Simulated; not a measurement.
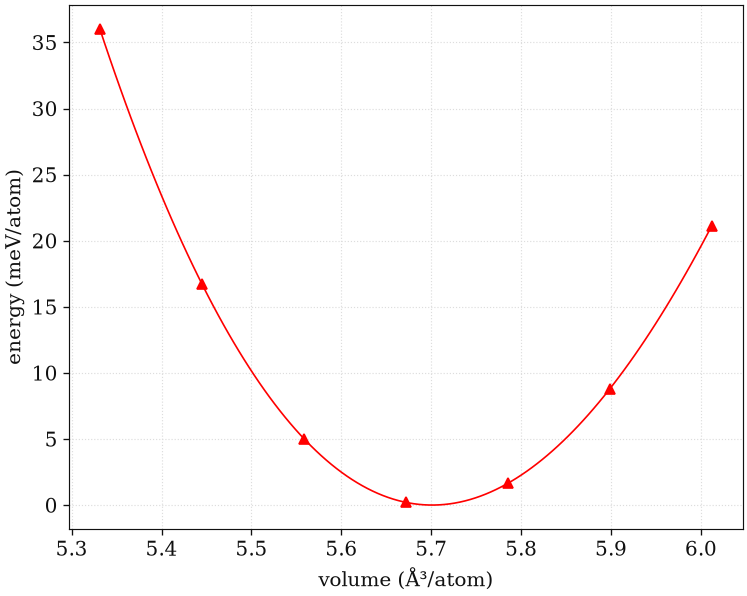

Calculation: plane-wave DFT, no spin polarisation; energies at scaled volumes of the given cell, shape and fractions fixed, counted from the fit's minimum, third-order Birch-Murnaghan fit. Level: PBE.

- k mesh: 13×13×13
- occupations: Fermi–Dirac
- smearing width: 0.05 eV
- potentials: SSSP efficiency PAW
- wave cutoff: 612.3 eV
- density cutoff: 6123 eV

Cell as given: a = 2.522 Å, b = 2.522 Å, c = 2.522 Å, α = 60.00°, β = 60.00°, γ = 60.00°; 2 atoms.

Caption: Energy against volume for C, space group Fd-3m (No. 227).

A third-order Birch–Murnaghan fit gives V0 = 5.70 Å³/atom, B0 = 434 GPa and B′ = 3.7. The energy is 36.04 meV/atom at volume 5.3315 Å³/atom and 21.11 meV/atom at 6.0122 Å³/atom; the lowest computed point is at volume 5.6718 Å³/atom (0.21 meV/atom).

The PBE equation of state behind this (2 atoms in its input) took 4 s (wall time) on 2 threads of Intel Xeon at 2.6 GHz (Ice Lake). The host was shared with other jobs. The program was a development build.
